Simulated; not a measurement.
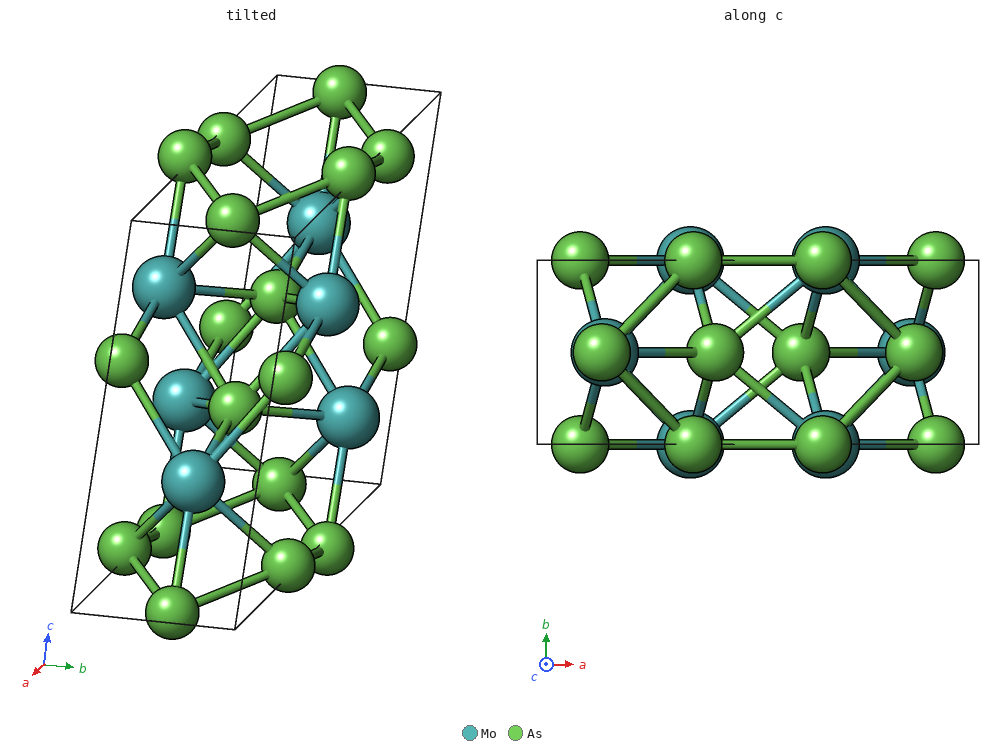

This ball-and-stick model is shown slightly off an axis and along the c axis. The conventional unit cell is outlined; an atom on or near a face, edge or corner is repeated at each equivalent position. Cell: a = 9.15 Å, b = 3.33 Å, c = 7.76 Å, α = 90.00°, β = 119.18°, γ = 90.00°.

Provenance: a structure listed in the Materials Project. Earlier steps of the study may have refined or changed the cell and positions. The program was used for an electronic-structure calculation on it.

Summary of the structure:

Answer. The formula is MoAs2. The symmetry is that of C2/m (No. 12), on a base-centred monoclinic lattice. Counting shared atoms by their share gives 4 Mo, 8 As, or 12 atoms. The coordination, counted out to bonding distance, is Mo 8 and As 5 to 6 (mean 5.5). Not all metal-metal contacts are counted.

Computational set-up: DFT PBEsol, scalar-relativistic, plane waves, PAW, a 420 eV plane-wave basis, k-points about 0.17 Å⁻¹ apart, Gaussian smearing of 0.1 eV, no spin polarisation.

What is the band gap, if any?

Answer. A metal: bands cross the Fermi level.

List the Bader charges.

Answer. Mo +0.63 e; As -0.40 to -0.24 e.

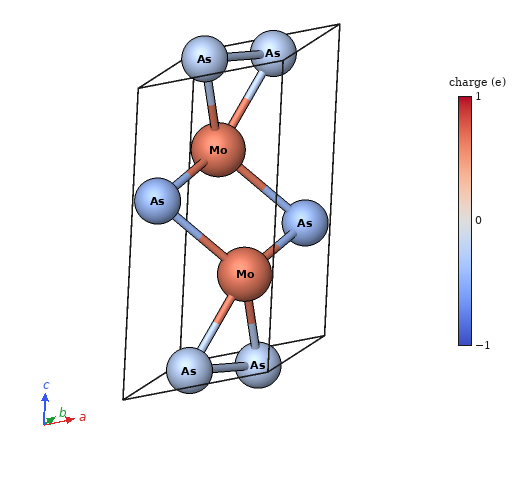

The atoms coloured by those charges. The run's cell of 6 atoms is drawn in a reduced setting, so axes and origin can differ from the first picture.

Is the structure relaxed at this level of theory?

Answer. No. The largest force is 0.10 eV/Å, on As. The pressure is -5.5 GPa, so the cell would contract.

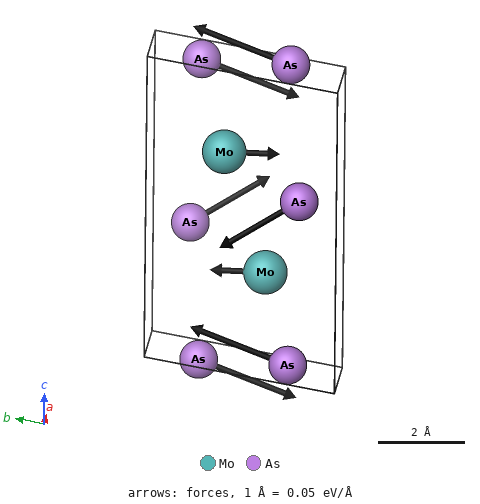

The forces as arrows. The run's cell of 6 atoms is drawn in a reduced setting, so axes and origin can differ from the first picture.

The PBEsol single point behind this (6 atoms in its input) needed 2.7 min on 2 threads of Arm Neoverse V2, with a peak memory of 2.4 GiB. Command: `dft run input.yaml --threads 2 --pin off --max-ram 5120MiB --backend cpu --events-out ev --progress --plain --runs-dir out`. The host was shared with other jobs. The program was a development build.
